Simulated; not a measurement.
Structure data:

```
Ba Sr Ti O
1.0
     5.59295    0.00000    0.00000
     0.00000   16.75648    0.00000
     0.00000    0.00000    4.03736
Ba Sr Ti O
4 2 6 18
Cartesian
  0.0000 5.5800 0.0219
  2.7965 2.7982 0.0219
  2.7965 13.9582 0.0219
  0.0000 11.1765 0.0219
  0.0000 0.0000 4.0109
  2.7965 8.3782 4.0109
  2.7965 5.6175 1.9767
  0.0000 2.7608 1.9767
  2.7965 0.0000 1.9755
  0.0000 13.9957 1.9767
  2.7965 11.1390 1.9767
  0.0000 8.3782 1.9755
  2.7965 5.6478 0.1355
  0.0000 2.7304 0.1355
  2.7965 0.0000 0.1385
  1.4157 7.0086 2.1258
  4.1947 4.1891 2.1029
  1.3808 1.3696 2.1258
  4.1772 7.0086 2.1258
  1.3982 4.1891 2.1029
  4.2122 1.3696 2.1258
  0.0000 14.0261 0.1355
  2.7965 11.1087 0.1355
  0.0000 8.3782 0.1385
  4.2122 15.3869 2.1258
  1.3982 12.5674 2.1029
  4.1772 9.7479 2.1258
  1.3808 15.3869 2.1258
  4.1947 12.5674 2.1029
  1.4157 9.7479 2.1258
```

What crystal do these data define?

Answer. Chemical formula Ba2SrTi3O9. It is base-centred orthorhombic, space group Cmm2 (No. 35). Counting shared atoms by their share gives 4 Ba, 2 Sr, 6 Ti, 18 O, or 30 atoms. The polyhedra are TiO6 octahedra; they share corners. Ba is linked to twelve O in a cuboctahedral arrangement at 2.78 to 2.91 Å. Sr is linked to twelve O in a distorted cuboctahedral arrangement at 2.71 to 2.90 Å. About every Ti there are six O in a distorted octahedral arrangement at 1.84 to 2.20 Å. Counting contacts within bonding distance, the coordination numbers are O 6. The bonds build a three-dimensional framework.

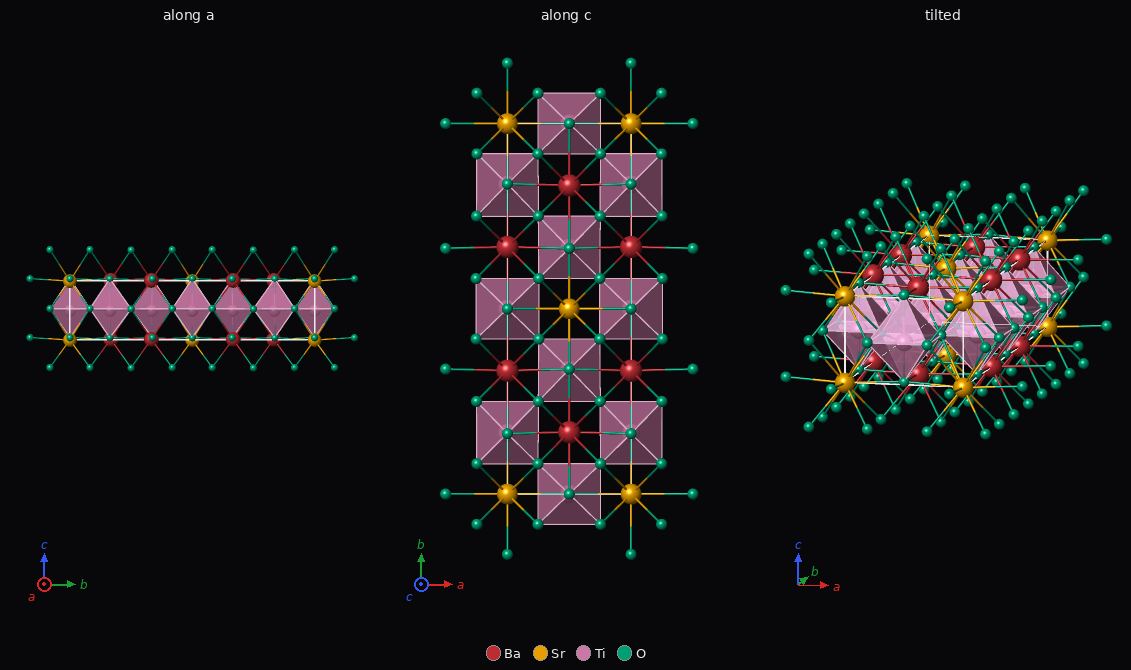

Polyhedral representation of a periodic structure, projected along the a axis, along the c axis and slightly off an axis. The conventional unit cell is drawn as a box. A few atoms beyond the faces are included.

The cell started as a structure listed in the Materials Project. This is the structure after a relaxation with DFT r2SCAN, scalar-relativistic, plane waves, PAW.

Run time: the r2SCAN cell relaxation behind this (15 atoms in its input) took 17 min of wall time on 4 threads of Intel Xeon at 2.5 GHz (Skylake/Cascade Lake), with a peak memory of 2 GiB. Command: `dft run input.yaml --threads 4 --pin off --max-ram 10240MiB --backend cpu --events-out ev --progress --plain --runs-dir out`. The host was shared, and the program was a development build.
